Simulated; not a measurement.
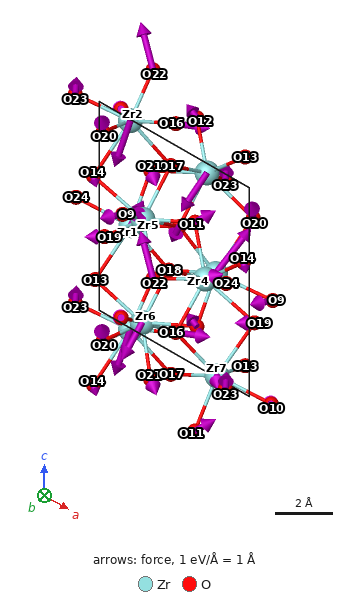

Starting geometry of solid ZrO$_{2}$ (set up in P1) with the computed forces as purple arrows. The picture is a ball-and-stick view of the cell of the calculation, seen along the b axis.

Method: DFT PBE, scalar-relativistic, plane waves, PAW.

The input:
```yaml
crystal:
  lattice:
    - [-4.2974407752, 0.0, -5.2917550981]
    - [5.189566491, 5.2420801573, -0.0119863926]
    - [5.189566491, -5.2420801573, -0.0119863926]
  atoms:
    - { symbol: Zr, position: [0.2108706758, 0.438333761, 0.4917409842] }
    - { symbol: Zr, position: [0.2080575637, 0.9402043778, 0.9945148617] }
    - { symbol: Zr, position: [0.7184656146, 0.4889197734, 0.9546080036] }
    - { symbol: Zr, position: [0.7071421288, 0.995560933, 0.4411586435] }
    - { symbol: Zr, position: [0.291657374, 0.0035411774, 0.5554775349] }
    - { symbol: Zr, position: [0.2863546741, 0.5118350035, 0.0599604245] }
    - { symbol: Zr, position: [0.7847942264, 0.0533435288, 0.0099445535] }
    - { symbol: Zr, position: [0.7748587505, 0.5528221597, 0.4958616907] }
    - { symbol: O, position: [0.1561792535, 0.7000157476, 0.5238982498] }
    - { symbol: O, position: [0.1464860903, 0.1850139732, 0.024618722] }
    - { symbol: O, position: [0.6379989964, 0.0148804448, 0.6853316784] }
    - { symbol: O, position: [0.6510399498, 0.5188512161, 0.1910736847] }
    - { symbol: O, position: [0.9722485669, 0.3847867705, 0.1357918692] }
    - { symbol: O, position: [0.9614347105, 0.88684042, 0.6264946892] }
    - { symbol: O, position: [0.5324407101, 0.3657739099, 0.6208032453] }
    - { symbol: O, position: [0.5109184294, 0.8670666855, 0.1047970784] }
    - { symbol: O, position: [0.47686242, 0.1359023979, 0.8900834656] }
    - { symbol: O, position: [0.4639834027, 0.6277601349, 0.3838240269] }
    - { symbol: O, position: [0.0349374371, 0.116392262, 0.3673406522] }
    - { symbol: O, position: [0.0264020595, 0.618215791, 0.864960681] }
    - { symbol: O, position: [0.3426042727, 0.4853947032, 0.8107228488] }
    - { symbol: O, position: [0.3585937042, 0.9844969861, 0.2999918425] }
    - { symbol: O, position: [0.8405080269, 0.7983648287, 0.9695867402] }
    - { symbol: O, position: [0.8457665347, 0.3068530414, 0.477496545] }
basis:
  ecutwfc: 420
  xc_grid: 2
kpoints:
  mp_grid: { grid: [2, 2, 2], shift: [0.5, 0.5, 0.5] }
hamiltonian:
  xc: pbe
scf:
  occupations: { method: gaussian, width: 0.02 }
output:
  forces: true
  stress: false
  eigenvalues: true
relax:
  adjacent_minimum: "off"
  f_tol: 0.03
  max_steps: 25
```

Command:
```bash
dft run input.yaml --threads 8 --pin off --max-ram 16384MiB --backend cpu --events-out ev --progress --plain --runs-dir out
```

### Is this structure relaxed? If not, where do the atoms go?

It isn't relaxed: the largest force vector, on Zr8, is 2.07 eV/Å. The final displacements follow the starting forces only in part (cosine between the two patterns 0.80). The atom that moves furthest is Zr8 (0.099 Å roughly along [1 0 1]). By element the largest moves are Zr 0.099 Å, O 0.090 Å. The cell doesn't change. Among the contacts that change: Zr3–O21 2.286 → 2.166 Å, Zr6–Zr8 3.337 → 3.450 Å, Zr3–Zr8 3.584 → 3.483 Å, Zr2–O16 2.173 → 2.271 Å. Bond angles that change, for instance: Zr3–O20–Zr6 103.4° → 108.1°, Zr6–O12–Zr8 105.2° → 109.5°, Zr1–O21–Zr6 149.6° → 145.7°. The space group (tolerance 0.01 Å) goes from P1 (No. 1) to P2_1/c (No. 14). The energy falls by 0.691 eV per cell of the calculation in 3 accepted moves (4 points after the start). Largest force component: 1.7 eV/Å at the start, 0.022 eV/Å at the end. 1 step only repeated the SCF at the same geometry.

Run time: the PBE relaxation behind this (24 atoms in its input) took 16 s of wall time on 8 threads of Arm Neoverse V1, with a peak memory of 0.95 GiB. The host was shared with other jobs. The program was a development build.
